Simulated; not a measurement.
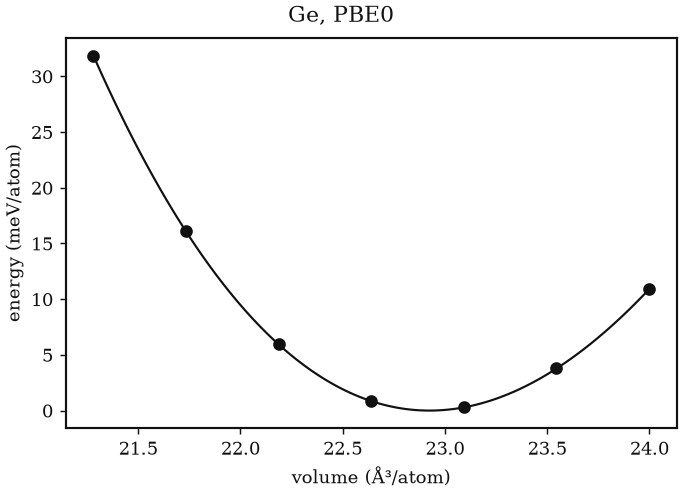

The picture above shows the energy against volume for Ge, space group Fd-3m (No. 227).

Starting cell:
```xyz
2
Lattice="0.0000 2.8289 2.8289 2.8289 0.0000 2.8289 2.8289 2.8289 0.0000" Properties=species:S:1:pos:R:3 pbc="T T T"
Ge    4.2434    4.2434    4.2434
Ge    2.8289    2.8289    2.8289
```

Computed with an electronic-structure code: plane-wave DFT, no spin polarisation; energies at scaled volumes of the given cell, shape and fractions fixed, counted from the fit's minimum, third-order Birch-Murnaghan fit. Level: PBE0.

```json
{"setting": "k mesh", "value": "4×4×4"}
{"setting": "occupations", "value": "Fermi–Dirac"}
{"setting": "smearing width", "value": "0.05 eV"}
{"setting": "potentials", "value": "built-in PAW"}
{"setting": "wave cutoff", "value": "420 eV"}
{"setting": "density cutoff", "value": "1680 eV"}
```

From this curve and the settings, what does the calculation give for the pressure at the same points?

The pressure falls from 6.65 GPa at volume 21.28 Å³/atom to −3.11 GPa at 24.00 Å³/atom, and changes sign near 22.93 Å³/atom.

```json
{"volume (Å³/atom)": "21.28", "pressure (GPa)": "6.65"}
{"volume (Å³/atom)": "21.73", "pressure (GPa)": "4.55"}
{"volume (Å³/atom)": "22.19", "pressure (GPa)": "2.66"}
{"volume (Å³/atom)": "22.64", "pressure (GPa)": "0.96"}
{"volume (Å³/atom)": "23.09", "pressure (GPa)": "-0.55"}
{"volume (Å³/atom)": "23.54", "pressure (GPa)": "-1.90"}
{"volume (Å³/atom)": "24.00", "pressure (GPa)": "-3.11"}
```

Limits of the calculation: coarse k mesh.

Run time: the PBE0 equation of state behind this (2 atoms in its input) took 73 s on 2 threads of Intel Xeon Platinum 8488C (Sapphire Rapids). The host was shared with other jobs. The program was a development build.
